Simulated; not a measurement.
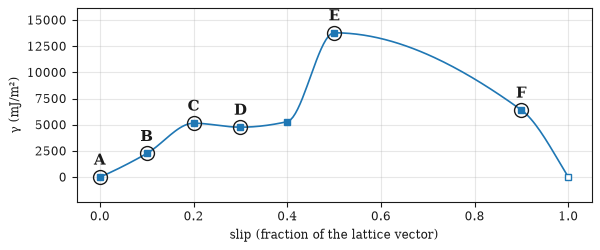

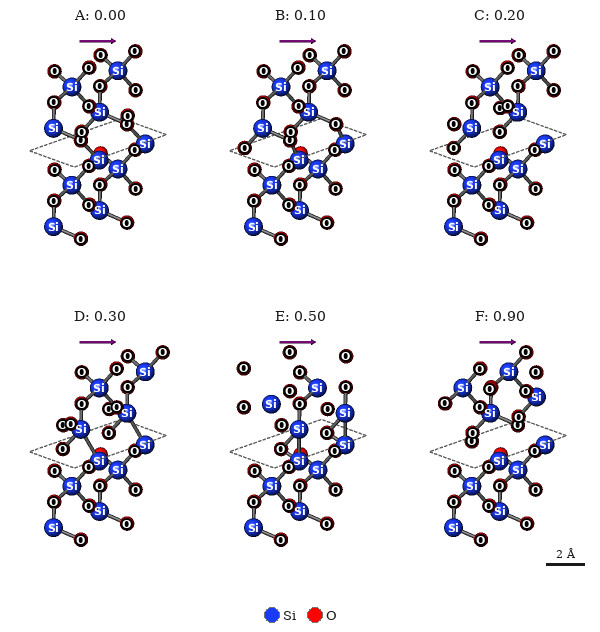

Solid SiO$_{2}$ (P3_221): the crystal above a cut along the (0 0 1) plane of the conventional cell (between a plane of Si below and one of O above, 0.61 Å apart) is slid rigidly by fractions of an in-plane lattice vector 4.92 Å long (a generalised stacking fault). One cut stands in each cell, which starts 10.8 Å high; nothing is relaxed, and the dashed outline marks the cut, the arrow on top the direction of slip. The lettered frames are marked on the plot. Hollow markers are points alike by symmetry, not computed again. The picture is a ball-and-stick view of the layers on both sides of the cut, seen from the side, nearly along the cut plane.

These are results of DFT PBE+D3(BJ), scalar-relativistic, plane waves, PAW, not measurements. (plane-wave cutoff 420 eV; k-point mesh 5 × 5 × 2; occupations gaussian; smearing width 0.05 eV; no spin polarisation). Energies (free energies at the smearing named) are counted from the relaxed crystal.

**Describe the profile.**

The curve starts and ends at zero, since a full lattice vector restores the crystal. Its highest computed point is 13782 mJ/m² at slip 0.50. The points are too sparse to place its extrema closely. Relaxation across the fault would lower the values.

Cost: 7 of the runs behind this (PBE+D3(BJ) single point; inputs of 18 atoms) took 7.4 to 23 s of wall time each (median 15 s), on 2 threads of Intel Xeon at 2.7 GHz. Launch command: `dft run input.yaml --threads 2 --pin off --max-ram 5120MiB --backend cpu --events-out ev --progress --plain --runs-dir out`. The hosts were shared, and the program was a development build.
